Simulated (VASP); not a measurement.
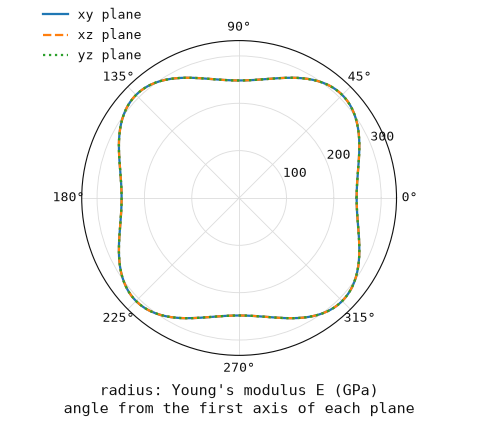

The plot gives the computed Young's modulus as a function of direction in the xy, xz and yz planes.

Method: plane-wave DFT, no spin polarisation; elastic constants in Voigt order on the axes of the given cell (VASP 6.6.1). Level: PBEsol.

> For which of these solids was it computed?
A. BaS, Fm-3m (No. 225), 32.2 Å³/atom
B. BAs, F-43m (No. 216), 13.5 Å³/atom
C. CsBr, Pm-3m (No. 221), 38.2 Å³/atom

B, BAs: E along x, y, z: 248, 248, 248 GPa. The others give: CsBr, E along x, y, z: 27.9, 27.9, 27.9 GPa; BaS, E along x, y, z: 101, 101, 101 GPa.

Time and hardware: 3 timed runs behind this (PBEsol elastic-constant) needed 3.1 to 8.1 min of wall time each, on one MPI rank of various AMD EPYC and Intel Xeon processors. Shared hosts.
